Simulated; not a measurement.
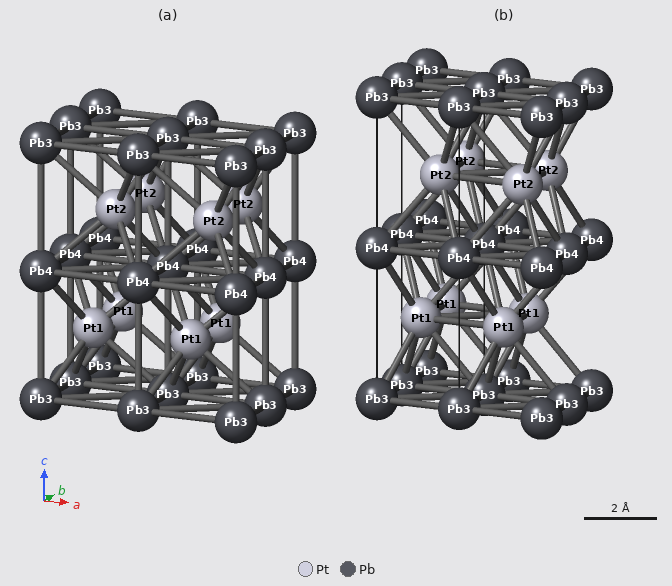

Left: solid PtPb (set up in P6_3/mmc). Right: the same structure after one change, at the same scale. A ball-and-stick model of the cell of the calculation, repeated 2 × 2 × 1 with one cell outlined, seen slightly off an axis.

Theory: DFT PBEsol, scalar-relativistic, plane waves, PAW. (plane-wave cutoff 420 eV; k-point mesh 12 × 12 × 6; occupations gaussian; smearing width 0.1 eV; no spin polarisation)

The crystal is put under a hydrostatic pressure of 15 GPa. Cell and atoms are relaxed at that pressure.

> And its effect?

Cell: a = b 3.743 → 3.163 Å (−15.5 %), c 7.266 → 8.558 Å (+17.8 %). Volume −15.9 %. No atom moves by more than 0.005 Å relative to the cell. Among the bonded contacts that change: Pb–Pb 3.633 → 4.279 Å, Pt–Pt 3.743 → 3.163 Å, Pb–Pb 3.743 → 3.163 Å, Pb–Pt 2.823 → 2.813 Å. The space group stays P6_3/mmc (No. 194). Energy change: +159 meV per atom. Pressure: 0.0 GPa before, 15.0 GPa after. It is metallic before and after.

Timing: of two of the runs behind this (inputs of 4 atoms), the shorter needed 76 s of wall time and the longer 2.6 min, on one thread of Arm Neoverse V2. For example: PBEsol cell relaxation, 76 s. The hosts were shared, and the program was a development build.
